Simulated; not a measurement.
Ge: single-point calculation (part 2 of 2)

Continued. System: Ge (defect cell, 47 atoms in the cell). Method: DFT PBE, scalar-relativistic, plane waves, PAW, spin-polarised; cutoff 420 eV, 2×2×2 k-mesh, Gaussian smearing of 0.05 eV, collinear spins. The structure derives from an entry of the Crystallography Open Database.

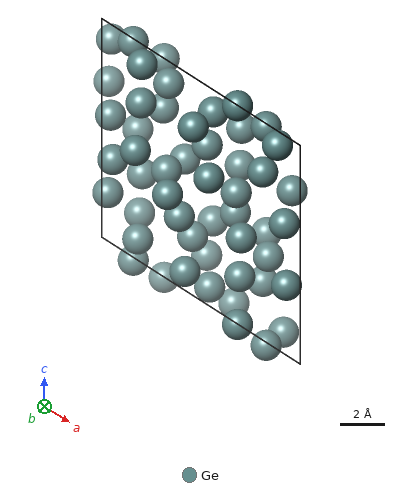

*The input geometry (spheres-only view of the cell of the calculation, along the b axis). An atom can appear more than once, as a periodic image.*

## The program's output, continued
```
  k-point 1 ↑: bands = ["-15.5787", "-15.5771", "-15.5394", "-15.5376", "-15.5171", "-15.5161", "-15.5052", "-15.5039", "-15.4690", "-15.4675", ... 136 levels left out ..., "-15.0614", "-15.0598", "-15.0586", "-15.0584", "-15.0553", "-15.0548", "-15.0531", "-15.0504", "-15.0495", "-15.0483", "-15.0477", "-15.0472", "-15.0448", "-15.0440", "-15.0426", "-15.0396", "-15.0392", "-15.0364", "-15.0342", "-15.0331", "-15.0274", "-15.0271", "-15.0262", "-15.0249", "-15.0222", "-15.0216", "-15.0208", "-15.0188", "-15.0185",
      "-15.0159", "-15.0142", "-15.0130", "-15.0094", "-15.0078", "-15.0069", "-15.0060", "-15.0055", "-15.0000", "-14.9981", "-14.9957", "-14.9948", "-14.9928", "-14.9919", "-14.9878", "-14.9870", "-14.9848", "-14.9831", "-14.9829", "-14.9786", "-14.9769", "-14.9766", "-14.9760", "-14.9705", "-14.9688", "-14.9669", "-14.9649", "-14.9640", "-14.9602", "-14.9597", "-14.9593", "-14.9588", "-14.9564", "-14.9558", "-14.9532", "-14.9499", "-14.9448", "-14.9438", "-14.9409", "-14.9375",
      "-14.9340", "-14.9322", "-14.9307", "-14.9288", "-14.9237", "-14.9184", "-14.9162", "-14.9137", "-14.9089", "-14.9052", "-14.9045", "-14.8979", "-14.8947", "-14.8915", "-14.8896", "-14.8877", "-14.8773", "-14.8739", "-14.8614", "-14.8603", "-2.9991", "-2.8551", "-2.3770", "-2.3353", "-2.2394", "-2.0703", "-1.2085", "-1.1793", "-0.9880", "-0.9351", "-0.7469", "-0.6799", "-0.6434", "-0.6295", "-0.4450", "-0.3998", "-0.3849", "-0.1470", "-0.1347", "-0.0004",
      "0.0047", "0.4187", "0.8362", "0.9087", "1.0215", "1.1519", "1.3683", "1.4454", "1.5166", "1.7005", "1.8136", "1.9306", "2.2190", "2.4289", "2.9182", "3.0313", "3.0696", "3.1384", "3.2167", "3.6460", "3.9891", "4.1220", "4.1310", "4.1943", "4.2349", "4.2404", "4.5732", "4.7917", "4.8873", "5.4280", "5.4815", "5.5391", "5.7205", "5.7499", "6.0034", "6.1536", "6.2498", "6.2681", "6.3068", "6.3143",
      "6.4350", "6.5973", "6.6659", "6.7271", "6.7621", "6.8034", "6.8609", "7.0017", "7.0498", "7.1259", "7.1436", "7.3084", "7.3646", "7.3921", "7.4378", "7.4979", "7.5119", "7.6813", "7.7112", "7.7239", "7.8390", "8.0011", "8.0038", "8.0482", "8.3227", "8.3278", "8.4237", "8.4608", "8.5035", "8.5465", "8.6163", "8.8586", "8.9801", "9.1692", "9.2631", "9.7148", "10.1111", "10.2939", "10.6255", "10.6770",
      "10.7284", "10.7875", "10.8444", "10.9925", "11.0336", "11.1957", "11.2290", "11.4020", "11.4509", "11.4596", "11.5811"]
  k-point 2 ↑: bands = ["-15.5787", "-15.5771", "-15.5394", "-15.5376", "-15.5171", "-15.5161", "-15.5052", "-15.5039", "-15.4690", "-15.4675", ... 136 levels left out ..., "-15.0612", "-15.0600", "-15.0593", "-15.0576", "-15.0574", "-15.0554", "-15.0534", "-15.0510", "-15.0492", "-15.0474", "-15.0462", "-15.0445", "-15.0438", "-15.0426", "-15.0401", "-15.0392", "-15.0372", "-15.0353", "-15.0330", "-15.0317", "-15.0301", "-15.0285", "-15.0279", "-15.0256", "-15.0250", "-15.0227", "-15.0209", "-15.0201", "-15.0180",
      "-15.0146", "-15.0145", "-15.0123", "-15.0109", "-15.0078", "-15.0062", "-15.0047", "-15.0034", "-15.0022", "-15.0009", "-14.9962", "-14.9939", "-14.9933", "-14.9909", "-14.9885", "-14.9858", "-14.9846", "-14.9836", "-14.9806", "-14.9795", "-14.9781", "-14.9756", "-14.9743", "-14.9718", "-14.9706", "-14.9683", "-14.9667", "-14.9662", "-14.9635", "-14.9622", "-14.9577", "-14.9573", "-14.9561", "-14.9549", "-14.9494", "-14.9485", "-14.9452", "-14.9426", "-14.9410", "-14.9380",
      "-14.9347", "-14.9326", "-14.9289", "-14.9279", "-14.9255", "-14.9182", "-14.9163", "-14.9138", "-14.9099", "-14.9070", "-14.9042", "-14.8979", "-14.8945", "-14.8906", "-14.8888", "-14.8876", "-14.8772", "-14.8737", "-14.8613", "-14.8605", "-3.0435", "-2.9600", "-2.1828", "-2.0931", "-2.0764", "-1.8886", "-1.7389", "-1.5681", "-1.1357", "-1.0088", "-0.9338", "-0.9199", "-0.7979", "-0.6339", "-0.2274", "-0.1202", "0.0120", "0.0483", "0.0957", "0.2043",
      "0.3675", "0.4353", "0.6243", "0.8054", "0.8731", "0.9752", "1.0393", "1.3710", "1.5151", "1.6474", "2.0882", "2.3317", "2.3908", "2.5912", "2.7526", "2.8898", "2.9397", "3.0129", "3.1088", "3.3704", "3.6106", "4.0385", "4.1178", "4.2383", "4.2896", "4.3384", "4.5166", "5.1184", "5.1433", "5.2318", "5.4180", "5.5766", "5.7151", "5.7428", "5.8051", "5.8994", "5.9364", "6.1133", "6.3055", "6.3777",
      "6.4846", "6.5430", "6.6027", "6.7533", "6.7947", "7.0283", "7.1108", "7.1549", "7.2018", "7.3063", "7.3107", "7.3623", "7.4368", "7.5036", "7.6095", "7.7108", "7.7676", "7.8620", "7.9294", "7.9593", "8.0147", "8.0880", "8.1442", "8.2090", "8.2858", "8.3416", "8.3781", "8.4007", "8.4591", "8.5038", "8.5603", "8.6275", "8.7199", "8.8882", "9.5230", "9.8131", "10.0714", "10.1723", "10.2108", "10.2577",
      "10.3752", "10.5308", "10.5872", "10.6322", "10.7029", "10.8222", "10.9150", "11.1517", "11.3257", "11.3845", "11.4229"]
  k-point 7 ↓: bands = ["-15.5786", "-15.5771", "-15.5394", "-15.5376", "-15.5173", "-15.5159", "-15.5053", "-15.5039", "-15.4689", "-15.4676", ... 136 levels left out ..., "-15.0623", "-15.0618", "-15.0582", "-15.0574", "-15.0563", "-15.0556", "-15.0526", "-15.0514", "-15.0503", "-15.0476", "-15.0446", "-15.0415", "-15.0413", "-15.0401", "-15.0396", "-15.0368", "-15.0360", "-15.0351", "-15.0343", "-15.0321", "-15.0318", "-15.0278", "-15.0276", "-15.0251", "-15.0245", "-15.0237", "-15.0215", "-15.0192", "-15.0177",
      "-15.0164", "-15.0138", "-15.0132", "-15.0091", "-15.0085", "-15.0075", "-15.0066", "-15.0034", "-15.0029", "-14.9992", "-14.9979", "-14.9938", "-14.9922", "-14.9912", "-14.9894", "-14.9864", "-14.9842", "-14.9837", "-14.9795", "-14.9786", "-14.9768", "-14.9746", "-14.9740", "-14.9726", "-14.9714", "-14.9704", "-14.9687", "-14.9654", "-14.9654", "-14.9630", "-14.9618", "-14.9587", "-14.9577", "-14.9539", "-14.9466", "-14.9457", "-14.9438", "-14.9428", "-14.9413", "-14.9362",
      "-14.9318", "-14.9314", "-14.9309", "-14.9275", "-14.9253", "-14.9194", "-14.9174", "-14.9137", "-14.9121", "-14.9078", "-14.9037", "-14.8980", "-14.8937", "-14.8897", "-14.8880", "-14.8873", "-14.8777", "-14.8739", "-14.8613", "-14.8604", "-2.8247", "-2.6830", "-2.5475", "-2.5437", "-2.3630", "-2.1968", "-1.3094", "-1.1903", "-1.1637", "-1.1613", "-0.5877", "-0.3886", "-0.3593", "-0.3283", "-0.3068", "-0.2737", "-0.1244", "-0.0380", "0.1153", "0.1596",
      "0.4336", "0.4695", "0.5034", "0.5731", "0.5935", "0.8282", "1.0816", "1.1649", "1.1791", "1.4602", "1.7174", "1.9218", "2.4269", "2.4479", "2.5397", "2.7451", "3.1280", "3.1680", "3.5885", "4.0047", "4.2579", "4.2949", "4.3594", "4.4546", "4.4817", "4.5415", "4.5485", "4.7132", "4.7925", "5.3894", "5.4223", "5.4712", "5.5892", "5.8638", "6.0115", "6.0482", "6.1687", "6.2112", "6.2356", "6.3242",
      "6.3812", "6.4510", "6.5425", "6.6783", "6.7633", "6.8643", "7.0057", "7.0654", "7.1303", "7.1361", "7.1661", "7.2023", "7.3416", "7.3519", "7.5356", "7.6131", "7.7040", "7.7111", "7.8055", "7.8690", "8.0072", "8.0157", "8.0944", "8.1804", "8.3001", "8.3455", "8.4319", "8.4623", "8.6766", "8.7493", "8.7519", "8.7931", "9.0435", "9.2323", "9.5177", "9.6162", "9.8299", "10.1072", "10.1432", "10.1818",
      "10.2790", "10.2960", "10.4115", "10.4621", "10.4859", "10.6118", "10.7150", "10.7723", "10.9516", "10.9708", "11.1777"]
--- Löwdin populations: 47 sites ---
  site symbol       q [e]    m [muB]
     0     Ge     13.9635     0.0000
     1     Ge     13.9861     0.0000
     2     Ge     13.9858     0.0000
     3     Ge     13.9592     0.0000
     4     Ge     13.9745    -0.0000
     5     Ge     13.9566     0.0000
     6     Ge     13.9564     0.0000
     7     Ge     13.9446     0.0000
     8     Ge     13.9709    -0.0000
     9     Ge     13.9642    -0.0000
    10     Ge     13.9638    -0.0000
    11     Ge     13.9742    -0.0000
    12     Ge     13.9590     0.0000
    13     Ge     13.9564     0.0000
    14     Ge     13.9566     0.0000
    15     Ge     13.8817    -0.0000
    16     Ge     14.0005    -0.0000
    17     Ge     13.9663     0.0000
    18     Ge     13.9987     0.0000
    19     Ge     13.9896     0.0000
    20     Ge     13.9787    -0.0000
    21     Ge     14.0408    -0.0000
    22     Ge     13.9896     0.0000
    23     Ge     13.9931     0.0000
    24     Ge     13.9709    -0.0000
    25     Ge     13.9790     0.0000
    26     Ge     13.9888     0.0000
    27     Ge     13.9895     0.0000
    28     Ge     13.9781     0.0000
    29     Ge     14.0212     0.0000
    30     Ge     13.9938     0.0000
    31     Ge     13.9893     0.0000
    32     Ge     13.9790    -0.0000
    33     Ge     13.9893     0.0000
    34     Ge     14.0416    -0.0000
    35     Ge     13.9712    -0.0000
    36     Ge     13.9923     0.0000
    37     Ge     13.9788     0.0000
    38     Ge     13.9887     0.0000
    39     Ge     13.9783     0.0000
    40     Ge     13.9886     0.0000
    41     Ge     14.0215     0.0000
    42     Ge     13.9943     0.0000
    43     Ge     13.8821    -0.0000
    44     Ge     14.0004    -0.0000
    45     Ge     13.9986     0.0000
    46     Ge     13.9656     0.0000
  spilling = 0.001532 (of n_electrons = 658.000000)
--- Band densities, each state counted as filled ---
  window                                       electrons  max residual (eV)  cut levels
  e_range: [-0.25, 0.25]             1.250000 + 1.250000             2.0e-6           0
  e_range: [-1.2, 0]               12.625000 + 12.625000             2.4e-6           0
  e_range: [0, 1.2]                  6.625000 + 6.625000             1.8e-6           0
```

This output came from the following input.

## Input
```yaml
crystal:
  lattice:
    - [-5.93, 5.93, 6.98]
    - [5.93, -5.93, 6.98]
    - [5.93, 5.93, -6.98]
  atoms:
    - { symbol: Ge, position: [0.5437689101, 0.5438983212, 0.0876751352] }
    - { symbol: Ge, position: [0.5395174648, 0.0428151637, 0.5836337043] }
    - { symbol: Ge, position: [0.0445994142, 0.5411542874, 0.5835580693] }
    - { symbol: Ge, position: [0.6841652484, 0.0832089004, -0.0018257322] }
    - { symbol: Ge, position: [0.1585949849, 0.570246225, -0.0135716965] }
    - { symbol: Ge, position: [0.1689564239, 0.0757343416, 0.4948593943] }
    - { symbol: Ge, position: [0.6730291453, 0.5855275085, 0.503500685] }
    - { symbol: Ge, position: [0.7027144449, 0.2022498726, 0.4048949312] }
    - { symbol: Ge, position: [0.2044055401, 0.7042097987, 0.4085222034] }
    - { symbol: Ge, position: [0.2033436597, 0.2020140849, 0.9078822776] }
    - { symbol: Ge, position: [0.7051328845, 0.7059078012, 0.907395673] }
    - { symbol: Ge, position: [0.82821294, 0.4160035678, -0.0136019509] }
    - { symbol: Ge, position: [0.3143855216, 0.9150905904, -0.0011740914] }
    - { symbol: Ge, position: [0.3259590243, 0.4198595373, 0.4954217087] }
    - { symbol: Ge, position: [0.8305482021, 0.9173559833, 0.5034285034] }
    - { symbol: Ge, position: [0.39076423, 0.2499111276, 0.3220286967] }
    - { symbol: Ge, position: [0.8115884469, 0.7142280575, 0.2691915459] }
    - { symbol: Ge, position: [0.8108898293, 0.1946021365, 0.768976121] }
    - { symbol: Ge, position: [0.3105221661, 0.7181845051, 0.7710385596] }
    - { symbol: Ge, position: [0.3313162264, 0.0602149694, 0.3873252809] }
    - { symbol: Ge, position: [0.8393028248, 0.5682825206, 0.3990823637] }
    - { symbol: Ge, position: [0.8853341917, 0.0741438613, 0.9341597861] }
    - { symbol: Ge, position: [0.3373301046, 0.5686574894, 0.8987954987] }
    - { symbol: Ge, position: [0.6951636769, 0.2910179581, 0.2236883985] }
    - { symbol: Ge, position: [0.190701885, 0.7852328039, 0.2213784804] }
    - { symbol: Ge, position: [0.1981030968, 0.2915207074, 0.7290556425] }
    - { symbol: Ge, position: [0.6976128177, 0.8018718444, 0.7334398107] }
    - { symbol: Ge, position: [0.4187453005, 0.180062973, 0.0865524284] }
    - { symbol: Ge, position: [0.9156303511, 0.6880688883, 0.0970724978] }
    - { symbol: Ge, position: [0.919329025, 0.1867506159, 0.5958353491] }
    - { symbol: Ge, position: [0.4182043827, 0.6900696796, 0.5998026553] }
    - { symbol: Ge, position: [0.0562074917, 0.3271653392, 0.3874206614] }
    - { symbol: Ge, position: [0.5599304806, 0.8307744037, 0.3993010364] }
    - { symbol: Ge, position: [0.5617612219, 0.3304949252, 0.8989232324] }
    - { symbol: Ge, position: [0.0489017226, 0.8604975758, 0.9339879433] }
    - { symbol: Ge, position: [0.0309108251, 0.4361113479, 0.2215528523] }
    - { symbol: Ge, position: [0.5287030547, 0.9326053421, 0.2241384074] }
    - { symbol: Ge, position: [0.5310977313, 0.4379597924, 0.7293040263] }
    - { symbol: Ge, position: [0.0364872178, 0.9321286299, 0.7337990663] }
    - { symbol: Ge, position: [0.1815655072, 0.4089695692, 0.0971586407] }
    - { symbol: Ge, position: [0.6656147425, 0.9049235901, 0.0844897997] }
    - { symbol: Ge, position: [0.6771951343, 0.4087629913, 0.5966436807] }
    - { symbol: Ge, position: [0.1818779719, 0.9100009302, 0.5995116811] }
    - { symbol: Ge, position: [0.930175487, 0.0713367914, 0.3200880549] }
    - { symbol: Ge, position: [0.457811441, 0.5550280161, 0.2694188595] }
    - { symbol: Ge, position: [0.460734616, 0.0531734064, 0.7707418313] }
    - { symbol: Ge, position: [0.958838212, 0.5749408687, 0.7692346529] }
magnetization:
  spin_polarized: true
basis:
  ecutwfc: 420
  fft_grid_basis: typed
kpoints:
  mp_grid: { grid: [2, 2, 2] }
hamiltonian:
  xc: pbe
  pseudopotentials: { kind: paw }
scf:
  occupations: { method: gaussian, width: 0.05 }
  n_extra_bands: 17
output:
  forces: true
  stress: false
  eigenvalues: true
  bader: false
  write_density: false
  volumetric_format: npy
  populations: true
  band_densities:
    - { e_range: [-0.25, 0.25] }
    - { e_range: [-1.2, 0.0] }
    - { e_range: [0.0, 1.2] }
  dos:
    e_range: [-30, 8]
    de: 0.02
    method: { smearing: { sigma: 0.03, scheme: gaussian } }
    projected: { site_lists: { Ge: [Ge] } }
checkpoint:
  read: start.run
  write: ck
  compress: false
  write_wavefunctions: false
  write_every: 100000
```

Launched with:
```bash
dft run input.yaml --threads 8 --pin off --max-ram 16384MiB --backend cpu --events-out ev --progress --plain --runs-dir out
```

## Summary

```tsv
quantity	value
outcome	converged
electrons treated	658
free energy	−201855.1094 eV
Fermi energy	9.248 eV
gap on the k-point mesh	0.03 eV
net moment of the cell	0.00 μB
integrated absolute moment	0.00 μB
largest force (length of the vector)	0.049 eV/Å
hardware	8 threads of Arm Neoverse V2, 24 GiB of memory available, shared host
wall time	7 min (CPU time 55 min)
peak memory	13 GiB
```

## Remarks

The program warns: no lower state was ruled out.
